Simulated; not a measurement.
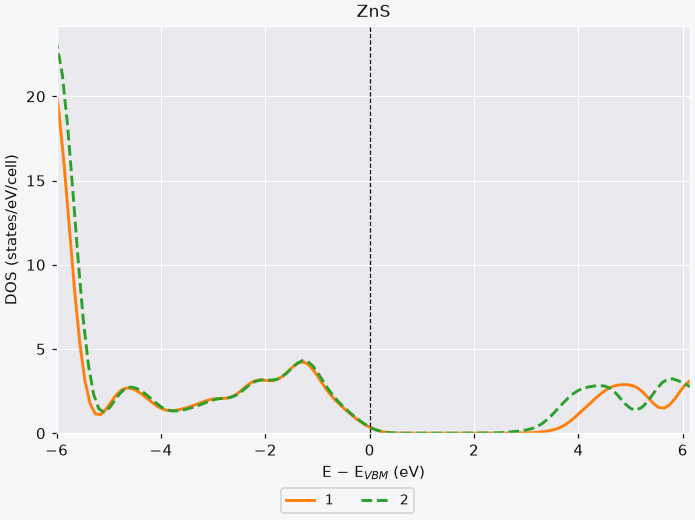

Total densities of states of wurtzite ZnS, space group P6_3mc, 4 atoms in the cell (a = 3.811 Å, c = 6.234 Å (hexagonal axes)), by two methods on the same cell. The DOS curves are built from the levels of the k mesh with Gaussians 0.55 eV wide, which also blur the band edges; ripples of that width can come from the mesh. Each is counted from its own valence-band top.

Question: Which curve is which? The methods: rPW86-PBE, r2SCAN.

Answer: 1 is r2SCAN; 2 is rPW86-PBE. r2SCAN gives a gap of 2.82 eV and rPW86-PBE gives a gap of 2.15 eV.

Settings. r2SCAN: built-in PAW, no spin polarisation, no spin-orbit coupling, 8×8×5 k mesh, 500 eV cutoff, Fermi-Dirac smearing of 0.05 eV. rPW86-PBE: built-in PAW, no spin polarisation, no spin-orbit coupling, 8×8×5 k mesh, 420 eV cutoff, Fermi-Dirac smearing of 0.05 eV.

Gaps are the smallest over all k points computed. The cell is at 5 GPa in rPW86-PBE and 0 GPa in r2SCAN. The PAW data sets were made with another functional. LDA, GGA and most meta-GGA functionals understate gaps. The usual form of ZnS is zincblende, though both occur.

Wall time of the runs with 4 atoms in the input: rPW86-PBE band structure, 13 s on 2 threads of AMD EPYC 7R43 (Zen 3); r2SCAN band structure, 29 s on 2 threads of Intel Xeon at 2.5 GHz (Skylake/Cascade Lake). Each time covers all that its run computed. The hosts were shared with other jobs. The program was a development build.
